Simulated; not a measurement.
System: Os.

The calculation's input:

```
crystal:
  lattice:
    - [0.0, -1.9277478999, -1.9277478999]
    - [1.9277478999, 0.0, -1.9277478999]
    - [1.9277478999, -1.9277478999, 0.0]
  atoms:
    - { symbol: Os, position: [0.0, 0.0, 0.0] }
basis:
  ecutwfc: 420
kpoints:
  mp_grid: { grid: [18, 18, 18] }
hamiltonian:
  xc: pbe
scf:
  occupations: { method: gaussian, width: 0.1 }
output:
  forces: true
  stress: true
  eigenvalues: true
  write_density: true
  write_potential: true
  elf: true
  volumetric_format: npy
relax:
  adjacent_minimum: "off"
  f_tol: 0.005
  max_steps: 80
  cell: { stress_tol: 0.05 }
```

Command:

```sh
dft run input.yaml --threads 1 --pin off --max-ram 2560MiB --backend cpu --events-out ev --progress --plain --runs-dir out
```

Below, planes, directions and counts refer to the conventional cell (a = 3.86 Å, b = 3.86 Å, c = 3.86 Å, α = 90.00°, β = 90.00°, γ = 90.00°).

Space group Fm-3m; computed without spin polarisation.

Computed with DFT PBE, scalar-relativistic, plane waves, PAW.

Q: What will maps of the valence pseudo-density and electron localisation function show?

A: Os–Os (2.73 Å): ρ is about 0.45 e/Å³ halfway; the ELF is about 0.40 at the midpoint.

Q: Does the calculation make it a metal, or give it a gap?

A: It has no gap at the Fermi level in this calculation.

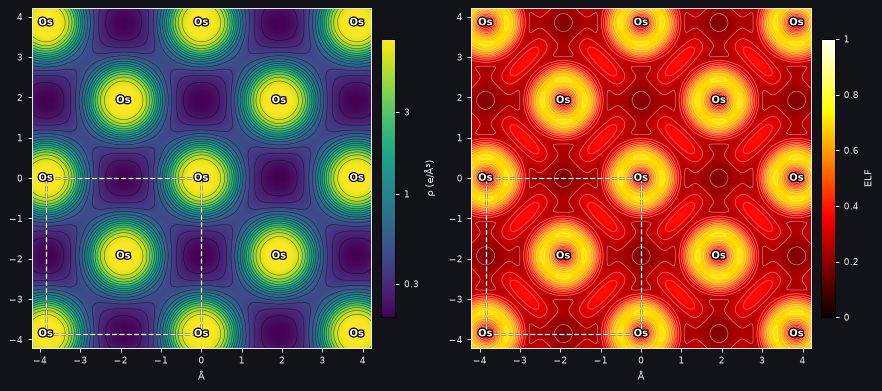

Computed valence pseudo-density and electron localisation function on the (001) plane of the conventional cell, in this order. 

The density is the valence pseudo-density of a PAW calculation; it isn't the true density close to the nuclei.

Time and hardware: a run of the PBE cell relaxation behind this took 14 s on one thread of AMD EPYC (Zen 3), with a peak memory of 0.34 GiB. The host was shared, so the time is rough. The program was a development build.
